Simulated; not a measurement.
# VF₃: what the fields show

```xyz
24
Lattice="-2.5892 4.4846 0.0000 5.1783 0.0000 0.0000 0.0000 0.0000 -13.4649" Properties=species:S:1:pos:R:3 pbc="T T T"
V     2.5892    1.4948   -8.9766
V     0.0000    2.9897   -4.4882
V     0.0000    0.0000    0.0000
V     0.0000    2.9897  -11.2207
V     0.0000    0.0000   -6.7324
V     2.5892    1.4948   -2.2442
F     2.0719    0.0000  -10.0987
F    -0.5173    1.4948   -5.6104
F     2.0718    2.9897   -1.1220
F    -1.0359    1.7943  -10.0987
F     1.5533    3.2891   -5.6104
F     1.5532    0.2994   -1.1220
F     1.5532    2.6903  -10.0987
F    -1.0359    4.1851   -5.6104
F     4.1424    1.1955   -1.1220
F     0.5173    1.4948  -12.3428
F     3.1065    2.9897   -7.8545
F     3.1065    0.0000   -3.3662
F     1.0360    4.1851  -12.3428
F     1.0359    1.1955   -7.8545
F    -1.5532    2.6903   -3.3662
F    -1.5532    3.2891  -12.3428
F     3.6251    0.2994   -7.8545
F     1.0359    1.7943   -3.3662
```

Space group R-3c (the run itself found R-3); not the lowest SCF solution found, which lies 31 meV/atom lower; spin-polarised.

These are results of an electronic-structure code, DFT, PAW plane waves, PBE, not measurements.

Core electrons are frozen (PAW), and the valence fields are smoothed inside the atomic spheres.

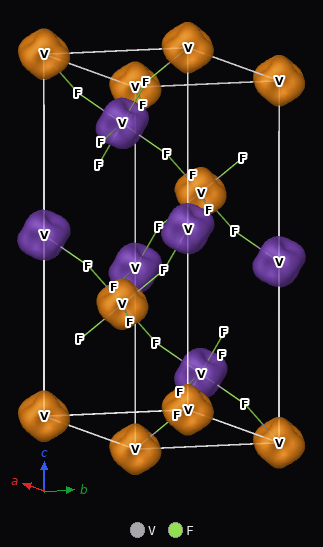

Figure 1. Isosurfaces of the magnetisation density (up minus down) at +0.15 (orange) and −0.15 e/Å³ (purple), seen at an oblique angle. Sticks mark near contacts.

> Describe the spin distribution.

The largest spin moments sit on V: +1.4 μB (×3) and −1.4 μB (×3) in one cell of 24 atoms: antiferromagnetic in this solution, which needn't be the ground state, with every nearest magnetic neighbour opposed. The cell of the calculation (8 atoms) carries 0.0 μB of net spin moment.

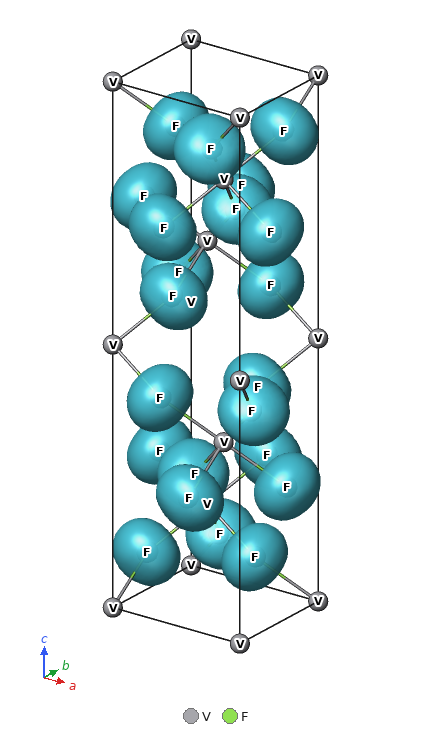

Figure 2. Isosurface of the electron localisation function at 0.65 (cyan), seen slightly off an axis. Core shells and regions of very low density are left out. Sticks mark near contacts.

> What do the ELF domains correspond to?

At this value the surface marks out 18 regions wrapped around F (the valence shell of each), counted in one cell of 24 atoms. Regions shared between cells count once. Along the contacts the grid gives the following. V–F (1.94 Å): the ELF peaks at about 0.80 in the valence shell of F, 0.6 Å from its nucleus, and is about 0.10 at the midpoint: no shared electron pair shows on this line.

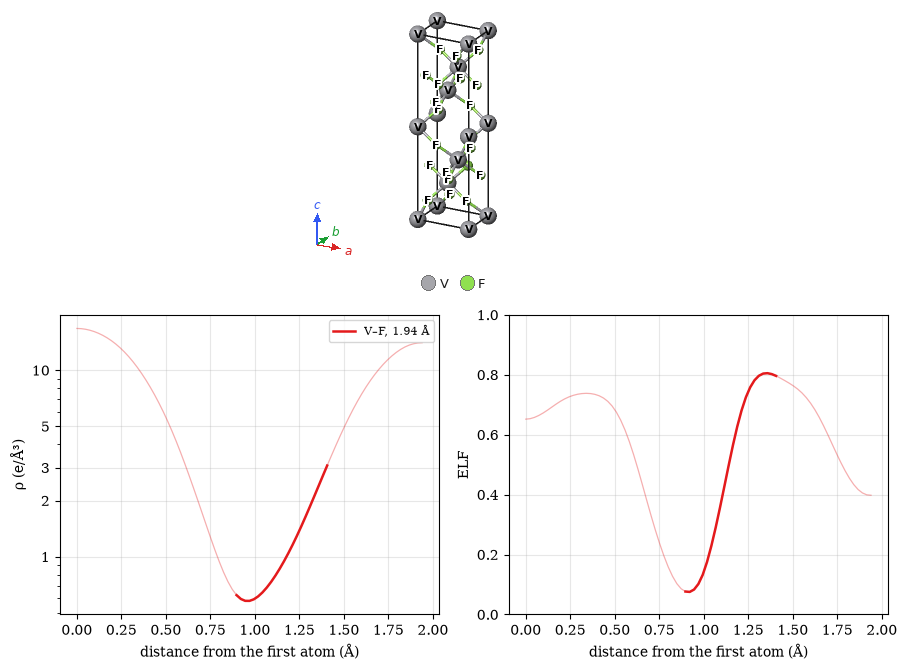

Figure 3. Valence charge density (pseudo) and electron localisation function along straight lines between neighbouring atoms. Thin, pale parts lie inside the atomic spheres. The structure is drawn too.

> What can be read from the curves?

V–F (1.94 Å): ρ is about 0.58 e/Å³ halfway; the ELF peaks at about 0.80 in the valence shell of F, 0.6 Å from its nucleus, and is about 0.10 at the midpoint (no shared electron pair shows on this line).

> Does the calculation give a band gap?

It has no gap at the Fermi level in this calculation; for some compounds with open d or f shells that is a failure of the functional, or of the magnetic order tried, and not a property.

> How much charge does the calculation move between the atoms?

Electrons move from V towards F. Bader charges: V +2.06 and F −0.69 e.

Run time: the run behind this (8 atoms in its input) took 86 s on one thread of Arm Neoverse V1, with a peak memory of 0.48 GiB. Command: `dft run input.yaml --threads 1 --pin off --max-ram 2560MiB --backend cpu --events-out ev --progress --plain --runs-dir out`. The host was shared with other jobs. The program was a development build.
